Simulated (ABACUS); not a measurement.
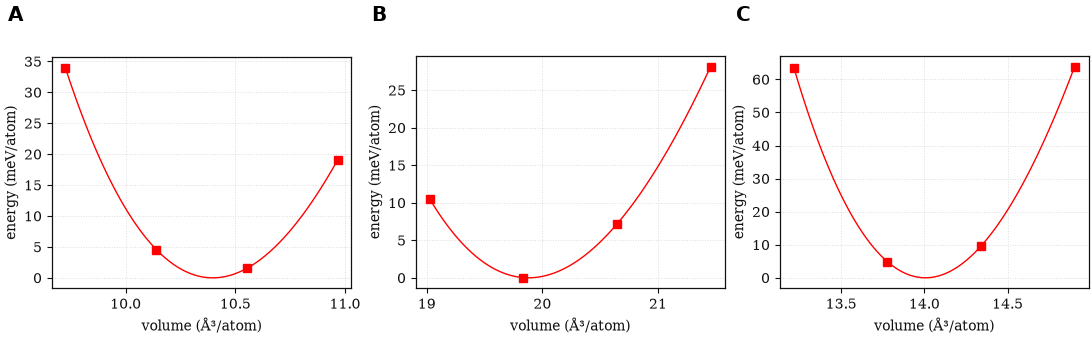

Each panel shows the energy against volume for one of these solids: GaP, F-43m (No. 216); Ir, Fm-3m (No. 225); SiC, F-43m (No. 216).

How it was computed, with ABACUS 3.10.1: DFT in plane waves or numerical atomic orbitals with pseudopotentials, no spin polarisation; energies at scaled volumes of the given cell, shape and fractions fixed, counted from the fit's minimum, third-order Birch-Murnaghan fit. Level: SCAN.

> Match the panels to the solids.

A is SiC (energy from 1.56 meV/atom to 33.91 meV/atom, V0 10.4 Å³/atom, B0 219 GPa); B is GaP (energy from 0.03 meV/atom to 28.13 meV/atom, V0 19.88 Å³/atom, B0 83.9 GPa); C is Ir (energy from 4.85 meV/atom to 63.84 meV/atom, V0 14.01 Å³/atom, B0 405 GPa).

For Ir, limits of the calculation: coarse k mesh.

Time and hardware: 13 of the runs behind this (SCAN equation of state) needed 4.6 to 31 s of wall time each (median 13 s), on 4 MPI ranks of various Intel Xeon processors. The hosts were shared, so the times are rough.
